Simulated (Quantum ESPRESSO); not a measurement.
# Run report: Ga2O3, band-structure run (part 3 of 3)

Ga2O3 (C2/m, 10 atoms in the cell); Kohn-Sham DFT of a periodic cell, EV93, PseudoDojo 0.4.1 SR PBE standard, no spin polarisation (Quantum ESPRESSO 7.5); cutoff 1142.88 eV, 6×6×4 k-mesh, fermi-dirac of 0.05 eV. The structure derives from an entry of the Crystallography Open Database.

Geometry of the input (Å; fractional positions):
```
6.1070  -1.5186  0.0000
6.1070  1.5186  0.0000
-1.3860  0.0000  5.6300
Ga 0.3413  0.3413  0.6860
Ga 0.6587  0.6587  0.3140
Ga 0.9095  0.9095  0.2054
Ga 0.0905  0.0905  0.7946
O  0.5041  0.5041  0.7434
O  0.4959  0.4959  0.2566
O  0.8267  0.8267  0.4368
O  0.1733  0.1733  0.5632
O  0.8355  0.8355  0.8902
O  0.1645  0.1645  0.1098
```

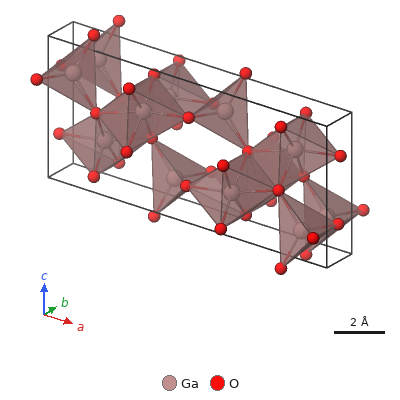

Figure 1. The structure as given in the input (polyhedral view of the cell 2 times as large as that of the calculation, set on its symmetry axes, seen slightly off an axis; polyhedra are completed across the faces of the cell).

The program's output, continued
```
    -8.1134  -7.9487  -7.8228  -7.7762  -7.5332  -7.5218  -3.7887  -3.7641
    -3.7560  -3.7473  -3.7271  -3.7020  -3.6755  -3.6483  -3.6322  -3.6052
    -3.5315  -3.5097  -3.4872  -3.4792  -3.4395  -3.4303  -3.0535  -2.9500
    -2.7014  -2.6832   3.5120   3.5222   3.8452   4.4149   5.1600   5.6047
     6.0854   6.2192   6.6692   7.1111   7.6267   7.7950   8.2311   8.3312
     8.6485   8.8303   9.0158   9.2269  16.5770  17.4604  17.6599  17.9233
    18.5841  19.7254  20.1912  21.1985  21.4141  22.2656  22.8307  22.9926
    23.3433

          k =-0.0859-1.0360-0.5800 (  9146 PWs)   bands (ev):

    -8.0481  -8.0021  -7.8000  -7.7858  -7.5459  -7.5312  -3.7789  -3.7708
    -3.7565  -3.7474  -3.6965  -3.6895  -3.6724  -3.6438  -3.6323  -3.6029
    -3.5248  -3.5241  -3.4789  -3.4743  -3.4244  -3.4195  -3.0143  -3.0038
    -2.7907  -2.7652   3.6005   3.8787   4.1402   4.1652   5.2539   5.3963
     6.0770   6.3816   6.7642   6.9347   7.5032   7.5517   8.3228   8.4009
     8.5645   8.7228   8.8649   9.0176  17.2140  17.2808  18.0895  18.3145
    19.1192  19.4931  20.0617  20.3014  21.9687  22.4426  22.5202  23.0275
    23.0935

          k =-0.0859-1.0360-0.3006 (  9140 PWs)   bands (ev):

    -8.1130  -7.9505  -7.8190  -7.7786  -7.5333  -7.5217  -3.7871  -3.7693
    -3.7519  -3.7443  -3.7353  -3.7024  -3.6650  -3.6488  -3.6341  -3.6079
    -3.5334  -3.5089  -3.4852  -3.4816  -3.4412  -3.4275  -3.0517  -2.9522
    -2.7011  -2.6833   3.3695   3.7101   3.8692   4.3263   5.2326   5.5010
     5.9540   6.5082   6.6559   6.9930   7.6558   7.8609   8.1819   8.2481
     8.6807   8.8861   8.9999   9.2158  16.5356  17.5054  17.6471  17.9605
    18.6537  19.6040  20.1406  21.2258  21.5364  22.0931  22.8351  23.0376
    23.2767

          k = 0.0000-0.6907 0.0000 (  9159 PWs)   bands (ev):

    -8.4838  -7.9309  -7.9195  -7.7250  -7.5194  -7.5157  -3.8233  -3.7874
    -3.7620  -3.7543  -3.7290  -3.7063  -3.6866  -3.6797  -3.6396  -3.6115
    -3.6057  -3.5406  -3.5308  -3.5156  -3.5021  -3.2762  -3.1101  -3.0521
    -2.8205  -2.7191   3.2649   3.6516   3.8731   4.9031   5.6164   6.1952
     6.3915   6.7154   6.8218   7.3465   7.3644   7.9675   8.1721   8.4883
     8.5438   8.9596   8.9630   9.4798  16.0215  16.6246  17.2857  18.0395
    19.4975  20.0849  20.1726  20.5342  21.0297  22.0299  22.2785  22.9420
    23.5532

          k = 0.0000-0.6907 0.2794 (  9158 PWs)   bands (ev):

    -8.4212  -8.0049  -7.8940  -7.7085  -7.5695  -7.5026  -3.8176  -3.7799
    -3.7671  -3.7526  -3.7149  -3.6952  -3.6880  -3.6808  -3.6449  -3.6013
    -3.5959  -3.5412  -3.5228  -3.5139  -3.4980  -3.3144  -3.1024  -3.0839
    -2.8736  -2.7357   3.4757   3.7696   4.2319   5.0792   5.4597   5.6949
     6.2126   6.7776   6.9021   7.1712   7.4786   7.7468   8.2677   8.3541
     8.6162   8.8229   9.0907   9.2884  16.2936  16.6691  17.7203  18.3020
    19.4849  20.1155  20.3326  20.5339  21.1645  21.7397  22.4211  22.9864
    23.2766

          k = 0.0000-0.6907-0.5589 (  9156 PWs)   bands (ev):

    -8.3247  -8.1067  -7.8716  -7.6967  -7.5907  -7.5169  -3.8012  -3.7973
    -3.7562  -3.7490  -3.7150  -3.6973  -3.6808  -3.6659  -3.6382  -3.6133
    -3.5685  -3.5421  -3.5115  -3.5104  -3.4632  -3.4089  -3.1082  -3.1042
    -2.8575  -2.8051   3.8301   3.8538   4.7632   4.8427   5.4964   5.6521
     6.0719   6.1194   6.9961   7.1721   7.4389   7.5621   8.4070   8.4298
     8.4759   8.7744   9.1228   9.1773  16.5516  16.7116  18.3425  18.4551
    19.7086  19.8728  20.2640  20.6460  21.5090  21.6763  22.4249  22.4284
    23.3468

          k = 0.3435 0.0000 0.0846 (  9141 PWs)   bands (ev):

    -8.9168  -8.4583  -8.0991  -7.7694  -7.4760  -7.4648  -3.9086  -3.8900
    -3.8813  -3.8248  -3.7384  -3.7273  -3.7157  -3.7033  -3.6723  -3.6297
    -3.5630  -3.5534  -3.5507  -3.5466  -3.5132  -3.4713  -3.4286  -3.3274
    -3.2335  -2.5862   3.0480   3.8719   5.0739   6.0793   6.7022   6.8011
     7.1235   7.5180   7.6666   7.8777   8.2091   8.3650   8.4365   8.7848
     8.9243   8.9472   9.1335   9.4476  14.1101  15.6676  16.6973  17.0024
    18.6874  18.9749  19.7004  20.2980  21.8185  22.8950  22.9528  23.7946
    23.9273

          k = 0.3435 0.0000 0.3640 (  9182 PWs)   bands (ev):

    -8.7784  -8.5178  -8.1712  -7.7629  -7.5771  -7.4084  -3.8916  -3.8912
    -3.8833  -3.8311  -3.7769  -3.7607  -3.7105  -3.6969  -3.6826  -3.6130
    -3.5802  -3.5736  -3.5701  -3.5437  -3.5126  -3.4713  -3.4703  -3.3241
    -3.1160  -2.5578   3.2637   4.1424   5.0526   6.1419   6.5866   6.7912
     6.9666   7.4780   7.6120   7.6879   8.0183   8.1770   8.4479   8.8754
     8.8960   8.9302   9.0021   9.4757  14.8546  15.8664  16.4277  16.9097
    18.3238  19.1313  19.7603  20.3763  22.2178  22.8592  23.2955  23.6986
    23.9166

          k = 0.3435 0.0000-0.4743 (  9184 PWs)   bands (ev):

    -8.7609  -8.3817  -8.2086  -7.8519  -7.6326  -7.4112  -3.8916  -3.8888
    -3.8814  -3.8624  -3.8055  -3.7965  -3.7063  -3.6787  -3.6529  -3.6371
    -3.6068  -3.6029  -3.5670  -3.5389  -3.5148  -3.4703  -3.4644  -3.3539
    -2.8982  -2.6636   4.0646   4.5343   4.8257   5.2719   6.5671   6.8310
     6.9100   7.0935   7.3231   7.7913   7.8024   8.3675   8.5663   8.8899
     8.9164   8.9966   9.0225   9.5524  15.2954  15.7571  16.5004  17.1563
    17.9940  18.4604  20.3717  20.7293  22.3301  22.6366  23.4513  23.6148
    23.8291

          k = 0.3435 0.0000-0.1949 (  9192 PWs)   bands (ev):

    -8.8987  -8.3111  -8.1564  -7.8299  -7.6046  -7.4147  -3.9061  -3.8906
    -3.8866  -3.8272  -3.7942  -3.7526  -3.7039  -3.6967  -3.6846  -3.6423
    -3.5804  -3.5719  -3.5570  -3.5396  -3.5155  -3.4713  -3.4461  -3.3647
    -2.9682  -2.6912   3.6217   4.1599   4.8616   5.9090   6.3594   6.7046
     6.8894   7.4314   7.5587   7.6793   8.0435   8.5292   8.5623   8.9053
     8.9081   8.9760   9.1384   9.5312  14.3221  15.9618  16.7933  17.0564
    17.8300  19.1603  20.0197  20.3704  21.9987  23.0245  23.2083  23.5342
    23.9220

          k =-0.0859-1.7267-0.0211 (  9157 PWs)   bands (ev):

    -8.6659  -8.4480  -8.0250  -7.7276  -7.4910  -7.4839  -3.9050  -3.8715
    -3.7951  -3.7833  -3.7659  -3.7467  -3.7027  -3.6883  -3.6545  -3.6351
    -3.6077  -3.6046  -3.5592  -3.5416  -3.5016  -3.4778  -3.2356  -3.2085
    -3.0706  -2.5857   3.2252   3.8738   5.0488   5.8945   6.0577   6.3829
     6.5786   6.9619   7.2090   7.4060   8.0851   8.1647   8.6329   8.7422
     8.7746   8.9506   9.1705   9.4516  15.0858  15.7784  17.1684  17.4455
    18.9748  19.3287  20.1883  20.6927  21.3039  21.5673  22.6566  23.6297
    23.8381

          k =-0.0859-1.7267 0.2583 (  9165 PWs)   bands (ev):

    -8.5628  -8.4525  -8.0855  -7.7192  -7.6083  -7.4356  -3.8942  -3.8671
    -3.8146  -3.7875  -3.7585  -3.7441  -3.7010  -3.6835  -3.6690  -3.6287
    -3.6134  -3.6077  -3.5596  -3.5267  -3.5079  -3.4761  -3.4014  -3.1973
    -2.9404  -2.5866   3.5129   4.1939   5.0822   5.6784   6.1253   6.2745
     6.6780   6.7735   7.0697   7.2905   7.9635   8.2658   8.4473   8.4755
     8.7164   9.0068   9.1216   9.5327  15.6749  16.0512  16.7895  17.5751
    18.8201  19.5014  20.4844  20.5616  21.5054  22.0291  22.6702  23.6376
    23.8306

          k =-0.0859-1.7267-0.5800 (  9174 PWs)   bands (ev):

    -8.5772  -8.2868  -8.1318  -7.7880  -7.6627  -7.4392  -3.8830  -3.8612
    -3.8291  -3.8063  -3.7520  -3.7478  -3.7014  -3.6727  -3.6506  -3.6459
    -3.6167  -3.6001  -3.5489  -3.5371  -3.5066  -3.4800  -3.4522  -3.2874
    -2.7562  -2.6655   4.2854   4.6016   4.7484   5.1447   6.0049   6.2075
     6.7315   6.9841   7.0926   7.1733   7.7189   7.8826   8.3128   8.5530
     8.8286   8.9751   9.0390   9.5623  16.0242  16.3403  17.0221  17.4391
    18.7035  19.0894  20.9795  21.2122  22.0246  22.2229  22.5935  22.9295
    23.4992

          k =-0.0859-1.7267-0.3006 (  9175 PWs)   bands (ev):

    -8.6680  -8.3119  -8.0764  -7.7387  -7.6296  -7.4385  -3.8985  -3.8682
    -3.8089  -3.7954  -3.7538  -3.7461  -3.6983  -3.6755  -3.6697  -3.6353
    -3.6189  -3.5995  -3.5512  -3.5306  -3.5119  -3.4711  -3.3984  -3.2372
    -2.8735  -2.6357   3.7068   4.1126   4.9007   5.7729   5.9992   6.1846
     6.6697   6.9840   7.1220   7.4245   7.8391   8.1986   8.3173   8.5940
     8.7480   9.0594   9.0668   9.5210  15.3065  16.3082  17.1000  17.5429
    18.5711  19.3781  20.5854  20.8801  21.6989  21.8327  22.7100  23.4297
    23.5280

          k =-0.0000-1.3814-0.0000 (  9132 PWs)   bands (ev):

    -8.2552  -8.2191  -7.8799  -7.7338  -7.5151  -7.5058  -3.7962  -3.7906
    -3.7860  -3.7654  -3.7344  -3.7131  -3.6831  -3.6691  -3.6647  -3.6445
    -3.6017  -3.5431  -3.5316  -3.5259  -3.4833  -3.4833  -3.0239  -2.8615
    -2.8004  -2.7361   3.6384   3.6718   4.3138   4.5689   5.2933   5.9652
     6.2373   6.3422   6.6050   7.1297   7.6095   7.7463   8.4581   8.7709
     8.8149   9.0312   9.2501   9.4606  16.3122  16.4020  16.6387  17.8095
    19.4120  20.1300  20.3352  20.7311  21.4312  21.9956  22.0302  23.0566
    23.6041

          k =-0.0000-1.3814 0.2794 (  9137 PWs)   bands (ev):

    -8.2470  -8.1519  -7.9168  -7.7261  -7.5773  -7.4942  -3.8025  -3.7970
    -3.7668  -3.7419  -3.7211  -3.6963  -3.6820  -3.6799  -3.6686  -3.6215
    -3.6024  -3.5386  -3.5305  -3.5137  -3.4923  -3.4579  -3.1911  -2.9822
    -2.7552  -2.6676   3.8692   3.9383   4.3139   4.6030   5.3867   5.7778
     6.0232   6.5005   6.7561   7.0296   7.5899   7.8995   8.1942   8.5843
     8.6183   8.9402   9.0572   9.3601  16.6963  16.8600  16.9472  17.9125
    19.3991  19.9876  20.4700  20.8839  21.5803  22.1119  22.2852  23.0028
    23.1451

          k =-0.0000-1.3814-0.5589 (  9140 PWs)   bands (ev):

    -8.2142  -8.0993  -7.9516  -7.7343  -7.6133  -7.5050  -3.8035  -3.7910
    -3.7648  -3.7432  -3.7080  -3.6802  -3.6796  -3.6740  -3.6608  -3.6086
    -3.5680  -3.5602  -3.5223  -3.5084  -3.4469  -3.4276  -3.3303  -3.1512
    -2.7191  -2.6307   4.1661   4.2797   4.3753   4.4900   5.5421   5.5850
     5.9290   6.4371   6.8756   7.2084   7.4432   7.4944   8.2705   8.5102
     8.5554   8.7658   8.8122   9.2743  17.0933  17.1137  17.7505  17.7682
    19.5097  19.8072  20.5091  20.7071  22.2264  22.2830  22.6306  22.8335
    22.9760

          k =-0.5152 0.0000-0.1268 (  9172 PWs)   bands (ev):

    -8.7601  -8.6516  -8.0939  -7.7469  -7.4720  -7.4688  -3.9074  -3.8915
    -3.8815  -3.8307  -3.7390  -3.7290  -3.7231  -3.7021  -3.6747  -3.6423
    -3.5818  -3.5631  -3.5535  -3.5535  -3.5114  -3.4704  -3.4303  -3.3313
    -3.2147  -2.4965   3.0532   3.7938   5.2111   5.8556   6.6440   7.0413
     7.3253   7.5726   7.6894   7.7454   8.1577   8.1921   8.4572   8.6433
     8.9325   8.9385   9.2096   9.4089  14.8433  15.1539  16.5314  16.9496
    18.7398  18.8691  19.8342  20.1338  21.7546  22.9161  22.9178  23.9362
    23.9954

          k =-0.5152 0.0000 0.1526 (  9183 PWs)   bands (ev):

    -8.7560  -8.5212  -8.1571  -7.7774  -7.6061  -7.4071  -3.9011  -3.8928
    -3.8857  -3.8379  -3.7836  -3.7637  -3.7084  -3.7078  -3.6823  -3.6481
    -3.5796  -3.5728  -3.5701  -3.5518  -3.5131  -3.4703  -3.4587  -3.3548
    -3.0176  -2.5434   3.4764   4.0563   5.2132   5.7576   6.4528   6.7862
     6.9075   7.3932   7.5859   7.7429   7.9181   8.3604   8.6013   8.8494
     8.9098   8.9754   9.1099   9.4998  15.0183  15.6536  16.5595  16.8219
    17.9501  19.1855  19.8730  20.3688  22.0259  23.0455  23.1330  23.7414
    24.0469

          k =-0.5152 0.0000-0.6857 (  9190 PWs)   bands (ev):

    -8.7209  -8.3893  -8.2146  -7.8847  -7.6418  -7.4050  -3.8928  -3.8922
    -3.8911  -3.8651  -3.8058  -3.8028  -3.7177  -3.6766  -3.6603  -3.6529
    -3.6068  -3.6020  -3.5616  -3.5511  -3.5146  -3.4700  -3.4645  -3.3734
    -2.8138  -2.6422   4.2833   4.5319   4.7488   5.2526   6.2995   6.7332
     6.9684   7.0736   7.2801   7.6697   7.8463   8.4268   8.7289   8.9021
     8.9869   8.9887   9.0309   9.5867  15.5035  15.7203  16.6287  16.8328
    17.8049  18.3906  20.3507  20.7929  22.3695  22.7004  23.5584  23.5724
    23.7808

     the Fermi energy is    11.7431 ev

!    total energy              =    -817.80932350 Ry
     estimated scf accuracy    <          3.8E-10 Ry
     smearing contrib. (-TS)   =      -0.00000000 Ry
     internal energy E=F+TS    =    -817.80932350 Ry

     The total energy is F=E-TS. E is the sum of the following terms:
     one-electron contribution =    -259.38970709 Ry
     hartree contribution      =     214.75588933 Ry
     xc contribution           =    -227.46471234 Ry
     ewald contribution        =    -545.71079341 Ry

     convergence has been achieved in  12 iterations

     Forces acting on atoms (cartesian axes, Ry/au):

     atom    1 type  1   force =    -0.00031387   -0.00000000   -0.00496793
     atom    2 type  1   force =     0.00031387    0.00000000    0.00496793
     atom    3 type  1   force =    -0.01203438    0.00000000   -0.00187822
     atom    4 type  1   force =     0.01203438   -0.00000000    0.00187822
     atom    5 type  2   force =    -0.01153374    0.00000000   -0.00344400
     atom    6 type  2   force =     0.01153374   -0.00000000    0.00344400
     atom    7 type  2   force =     0.00775320    0.00000000   -0.00100823
     atom    8 type  2   force =    -0.00775320   -0.00000000    0.00100823
     atom    9 type  2   force =    -0.02090434   -0.00000000    0.01049725
     atom   10 type  2   force =     0.02090434    0.00000000   -0.01049725

     Total force =     0.043043     Total SCF correction =     0.000035

     Computing stress (Cartesian axis) and pressure

          total   stress  (Ry/bohr**3)                   (kbar)     P=      382.71
   0.00252861  -0.00000000   0.00002828          371.97       -0.00        4.16
   0.00000000   0.00270539  -0.00000000            0.00      397.98       -0.00
   0.00002828   0.00000000   0.00257079            4.16        0.00      378.18

=------------------------------------------------------------------------------=
   JOB DONE.
=------------------------------------------------------------------------------=
```

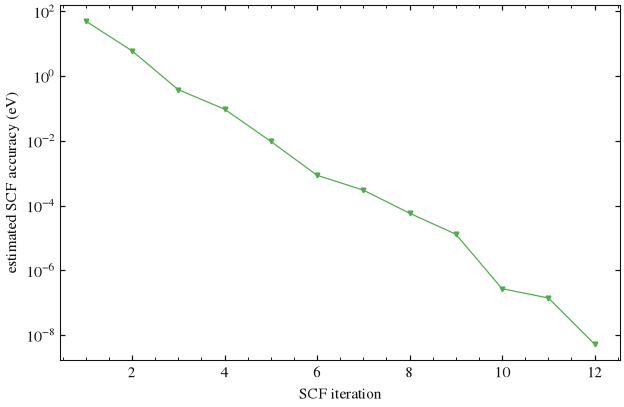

Figure 2. Convergence of the self-consistent field: estimated SCF accuracy against the iteration. The field takes 12 iterations in all.

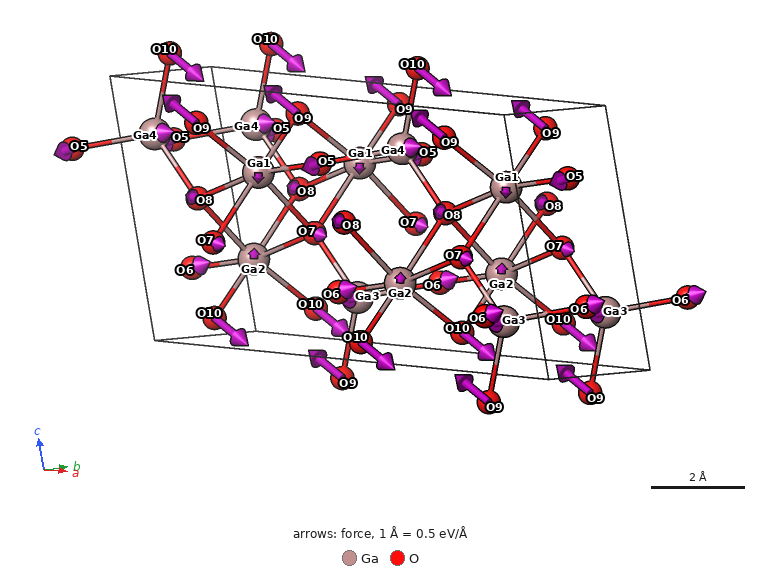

Figure 3. Forces on the atoms as pink arrows (ball-and-stick view of the cell 2 times as large as that of the calculation, set on its symmetry axes, seen at an oblique angle; bonded neighbours outside the cell are drawn too; atoms are numbered from 1 in the order of the input). The largest act on O9, O10 (0.60 eV/Å); Ga3, Ga4 (0.31 eV/Å); O5, O6 (0.31 eV/Å); O7, O8 (0.20 eV/Å). The geometry is not a stationary point of this energy.

Summary

```csv
quantity,value
outcome,converged
space group (tolerance 0.01 Å),C2/m (12)
electrons treated,88
free energy,−11126.8627 eV
Fermi energy,11.743 eV
gap on the k-point mesh,3.40 eV
gap on the band path,3.40 eV
pressure,38.27 GPa
largest force (length of the vector),0.601 eV/Å
hardware,"1 thread of Arm Neoverse V1, 24 GiB of memory available, shared host"
wall time,27 min
peak memory,0.57 GiB
```

Also noted for this run: potentials made for another functional. Points of doubt noted for this run: potentials made for another functional. The cell is under a pressure of 38 GPa at this level, so it is not at its volume of zero pressure.
